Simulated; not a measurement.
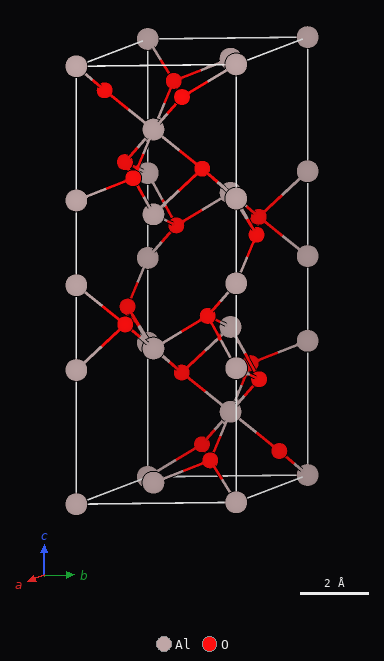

Normal modes of a crystal of Al$_{2}$O$_{3}$, at the zone centre. The picture is a ball-and-stick view of the conventional cell (3 times the calculation's cell), seen from a free direction. Lengths and directions refer to the drawn axes.

Method: DFT LDA, scalar-relativistic, plane waves, PAW.

The input:
```yaml
crystal:
  lattice:
    - [2.3856645394, 1.377364064, 4.4309001772]
    - [-2.3856645394, 1.377364064, 4.4309001772]
    - [0.0, -2.754728128, 4.4309001772]
  atoms:
    - { symbol: Al, position: [0.0, 0.0, 0.0] }
    - { symbol: Al, position: [0.5, 0.5, 0.5] }
    - { symbol: Al, position: [0.6936681847, 0.6936681847, 0.6936681847] }
    - { symbol: Al, position: [0.3063318153, 0.3063318153, 0.3063318153] }
    - { symbol: O, position: [0.3955187877, 0.1086829043, 0.7208539094] }
    - { symbol: O, position: [0.8913170957, 0.2791460906, 0.6044812123] }
    - { symbol: O, position: [0.2791460906, 0.6044812123, 0.8913170957] }
    - { symbol: O, position: [0.7208539094, 0.3955187877, 0.1086829043] }
    - { symbol: O, position: [0.1086829043, 0.7208539094, 0.3955187877] }
    - { symbol: O, position: [0.6044812123, 0.8913170957, 0.2791460906] }
basis:
  ecutwfc: 420
kpoints:
  mp_grid: { grid: [6, 6, 6] }
hamiltonian:
  xc: lda
scf:
  occupations: { method: gaussian, width: 0.05 }
output:
  eigenvalues: true
phonons:
  method: fd
  supercell: [1, 1, 1]
  amplitude: 0.02
  eigenvectors: true
  dielectric: false
```

Command:
```bash
dft run input.yaml --threads 2 --pin off --max-ram 5120MiB --backend cpu --events-out ev --progress --plain --runs-dir out
```

Frequencies are those without the non-analytic (LO–TO) term.

Question: List the optical modes.

Answer: The calculation's cell holds 10 atoms, so there are 27 optical modes, in 18 levels. The optical modes span 5A_u + 4A_g + 5E_u + 4E_g. No level is unstable.

```tsv
level	symmetry	frequency (cm⁻¹)	activity
1	A_u	284	infrared-active
2	A_g	328	Raman-active
3	E_u	332	infrared-active
4	E_g	381	Raman-active
5	E_u	384	infrared-active
6	A_u	450	infrared-active
7	E_g	471	Raman-active
8	E_u	524	infrared-active
9	E_g	526	Raman-active
10	A_g	533	Raman-active
11	A_u	541	infrared-active
12	E_u	579	infrared-active
13	A_g	600	Raman-active
14	A_u	638	infrared-active
15	E_g	696	Raman-active
16	E_u	709	infrared-active
17	A_u	722	infrared-active
18	A_g	744	Raman-active
```

The modes drawn as arrows (one member of each degenerate set), 6 of the levels:

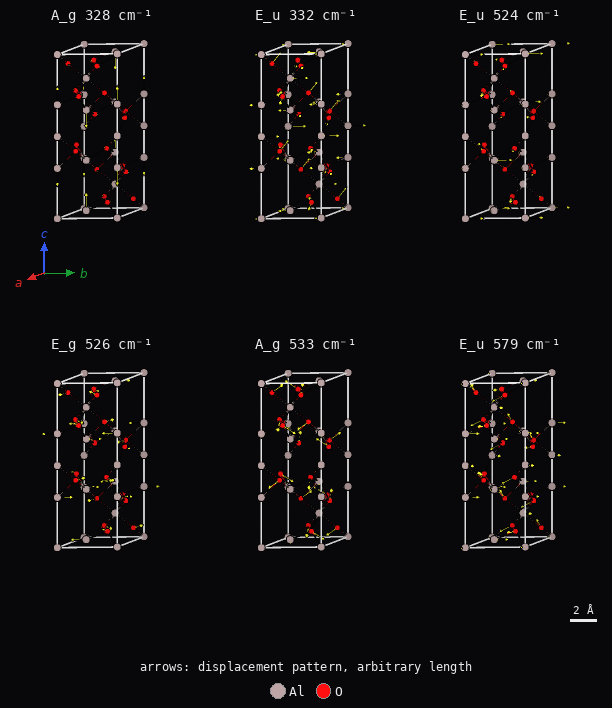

A run of the LDA phonon calculation behind this took 1.8 min (wall time) on 2 threads of virtual AMD Turin (Zen 5), with a peak memory of 0.59 GiB. The host was shared, and the program was a development build.
